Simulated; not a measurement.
IrO2: several calculations on one system

## 1. Relaxation

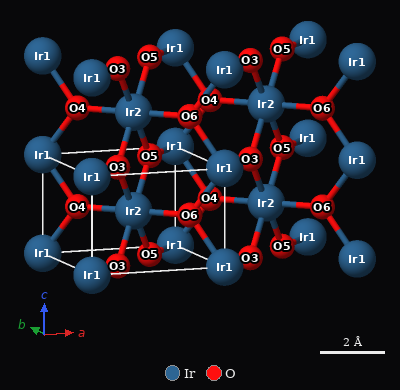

Solid IrO2 (set up in P4_2/mnm), before the relaxation. The picture is a ball-and-stick view of the cell of the calculation, repeated 2 × 1 × 2 with one cell outlined, seen slightly off an axis.

Case: volume × 0.94, shape and atoms relaxed.

Level of theory: DFT PBE, scalar-relativistic, plane waves, PAW.

Input
```yaml
crystal:
  lattice:
    - [4.4257497898, 0.0, 0.0]
    - [0.0, 4.4257497898, 0.0]
    - [0.0, 0.0, 3.1298891537]
  atoms:
    - { symbol: Ir, position: [0.0, 0.0, 0.0] }
    - { symbol: Ir, position: [0.5, 0.5, 0.5] }
    - { symbol: O, position: [0.3087825226, 0.3087825226, 0.0] }
    - { symbol: O, position: [0.1912174774, 0.8087825226, 0.5] }
    - { symbol: O, position: [0.6912174774, 0.6912174774, 0.0] }
    - { symbol: O, position: [0.8087825226, 0.1912174774, 0.5] }
basis:
  ecutwfc: 420
kpoints:
  mp_grid: { grid: [8, 8, 12] }
hamiltonian:
  xc: pbe
scf:
  occupations: { method: gaussian, width: 0.1 }
output:
  forces: true
  stress: true
  eigenvalues: true
relax:
  adjacent_minimum: "off"
  f_tol: 0.01
  max_steps: 30
  cell: { stress_tol: 0.1, fix: [volume] }
```

Launched with:
```bash
dft run input.yaml --threads 2 --pin off --max-ram 5120MiB --backend cpu --events-out ev --progress --plain --runs-dir out
```

**Predict the outcome.**

No atom moves by more than 0.005 Å relative to the cell. The drawn cell changes at constant volume: a = b 4.426 → 4.414 Å (−0.3 %), c 3.130 → 3.146 Å (+0.5 %). The space group stays P4_2/mnm (No. 136). Over 2 accepted moves (3 points after the start) the energy falls by 3.1 meV per cell of the calculation. The largest force component goes from 0.039 to 0.0058 eV/Å. The pressure goes from 19.33 to 18.81 GPa. The SCF was repeated once at an unchanged geometry on a basis and grid sized afresh for the cell, which shifted the energy by less than 0.05 meV per cell of the calculation at most.

## 2. Relaxation

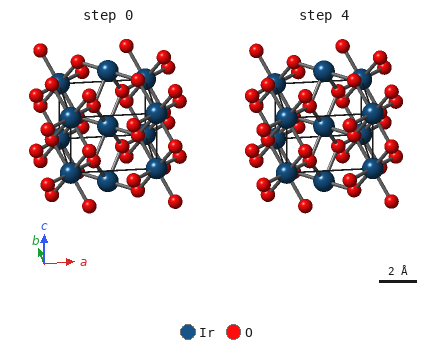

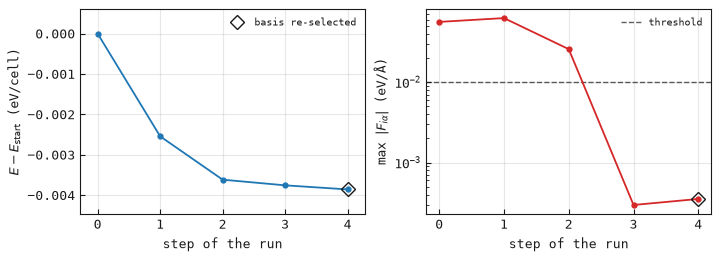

First and last geometry of a relaxation of a crystal of IrO2 (set up in P4_2/mnm), with the history of the run. The picture is a ball-and-stick view of the cell of the calculation, seen from a free direction.

Case: volume × 1.10, shape and atoms relaxed.

The calculation used DFT PBE, scalar-relativistic, plane waves, PAW. (plane-wave cutoff 420 eV; k-point mesh 8 × 8 × 12; occupations gaussian; smearing width 0.1 eV; no spin polarisation; cell relaxed at fixed volume; force threshold 0.01 eV/Å; at most 30 steps)

> What do the curves and the structures tell?

It converged. The atoms keep their places relative to the cell (all moves are under 0.005 Å). The drawn cell changes at constant volume: a = b 4.695 → 4.708 Å (+0.3 %), c 3.254 → 3.236 Å (−0.6 %). Near-neighbour distances that change, for instance: Ir–O 2.046 → 2.054 Å, Ir–O 2.066 → 2.061 Å. The space group stays P4_2/mnm (No. 136). Over 3 accepted moves (4 points after the start) the energy falls by 3.9 meV per cell of the calculation. Largest force component: 0.056 eV/Å at the start, 0.00035 eV/Å at the end. Pressure: −20.28 GPa at the start and −19.84 GPa at the end. At 1 point the geometry stayed and the basis and grid were re-selected for the new cell (energy shift of 0.1 meV per cell of the calculation at most each time).

## 3. A change

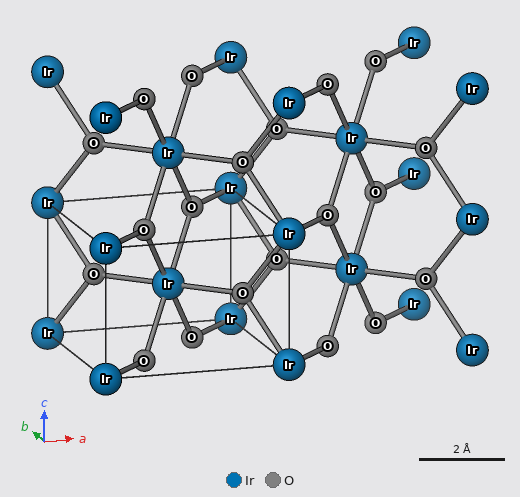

This is crystalline IrO2 (set up in P4_2/mnm). The picture is a ball-and-stick view of the cell of the calculation, repeated 2 × 1 × 2 with one cell outlined, seen slightly off an axis.

Level of theory: DFT PBE, scalar-relativistic, plane waves, PAW. Set-up: plane-wave cutoff 420 eV; k-point mesh 8 × 8 × 12; occupations gaussian; smearing width 0.1 eV; no spin polarisation.

Change: The volume is changed by −6.0 %. The cell's shape and the atoms are relaxed at that volume.

Q: What is the effect?

A: It costs 36.0 meV per atom. Pressure: 0.0 GPa before, 18.8 GPa after. The volume changes by −6.0 %, with a = b 4.529 → 4.414 Å (−2.5 %), c 3.180 → 3.146 Å (−1.1 %). The largest moves relative to the cell, 0.005 Å, are those of O atoms. Ir stays in place. Some distances before and after: Ir–O 1.975 → 1.930 Å, Ir–O 2.008 → 1.973 Å. The space group stays P4_2/mnm (No. 136).

Drawn alike, the variant:

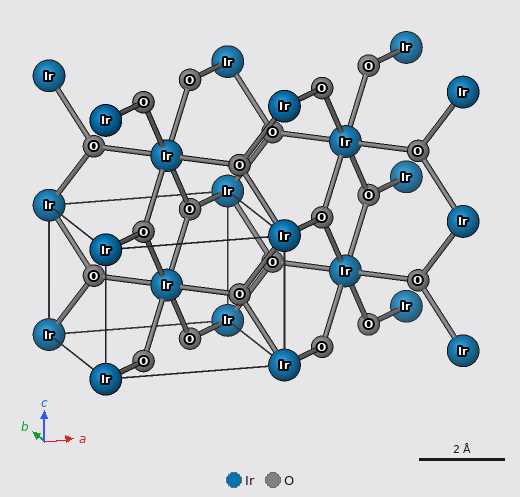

Wall time of the runs with 6 atoms in the input: PBE fixed-volume relaxation (2 runs), 28 to 33 s each; PBE single point, 71 s. They ran on 2 threads of Intel Xeon Platinum 8259CL (Skylake/Cascade Lake). The times give a sense of scale, and aren't a controlled comparison. The hosts were shared with other jobs. The program was a development build.
